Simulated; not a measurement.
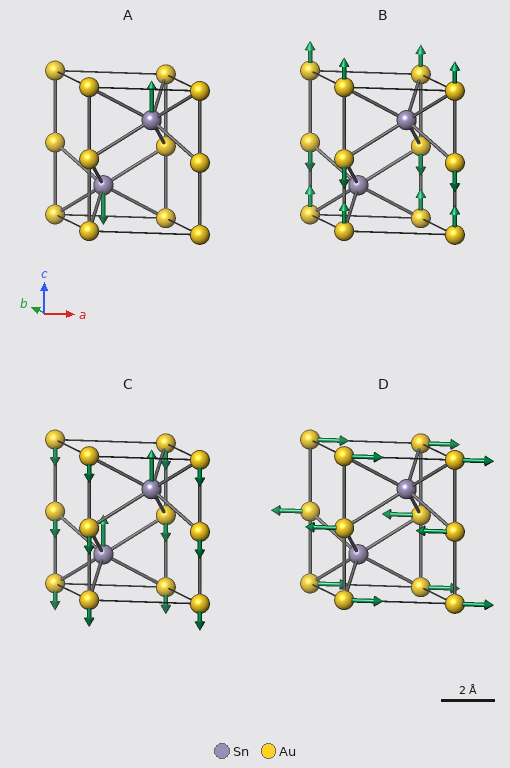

Four optical modes of crystalline SnAu at the zone centre, in no order (one member of each degenerate set). The green arrows are the displacements of the atoms (eigenvector over the root of the mass), of arbitrary overall length and sign. Style: ball-and-stick. Shown: the cell of the calculation, slightly off an axis.

Method: DFT LDA, scalar-relativistic, plane waves, PAW. Settings: plane-wave cutoff 420 eV; k-point mesh 12 × 12 × 8; occupations fermi dirac; smearing width 0.15 eV; no spin polarisation.

The frequencies depend somewhat on the k-mesh and the smearing.

Rank the modes by frequency, softest first.

D (55 cm⁻¹), C (92 cm⁻¹), A (109 cm⁻¹), B (166 cm⁻¹). D, E₂u: The Sn atoms stay at rest; all motion is along a; atoms of one kind move against one another, with no net shift of their sublattice. C, A₂u: The Sn sublattice moves against the Au sublattice, along c; the kinetic energy is shared as Sn 62 %, Au 38 %. A, B₁g: The Au atoms stay at rest; all motion is along c; atoms of one kind move against one another, with no net shift of their sublattice. B, B₂u: The Sn atoms stay at rest; all motion is along c; atoms of one kind move against one another, with no net shift of their sublattice. The crystal is metallic in this run.

Timing: the LDA phonon run behind this took 4.5 min on 2 threads of Arm Neoverse V2, with a peak memory of 3.3 GiB. The command was `dft run input.yaml --threads 2 --pin off --max-ram 6144MiB --backend cpu --events-out ev --progress --plain --runs-dir out`. The host was shared with other jobs. The program was a development build.
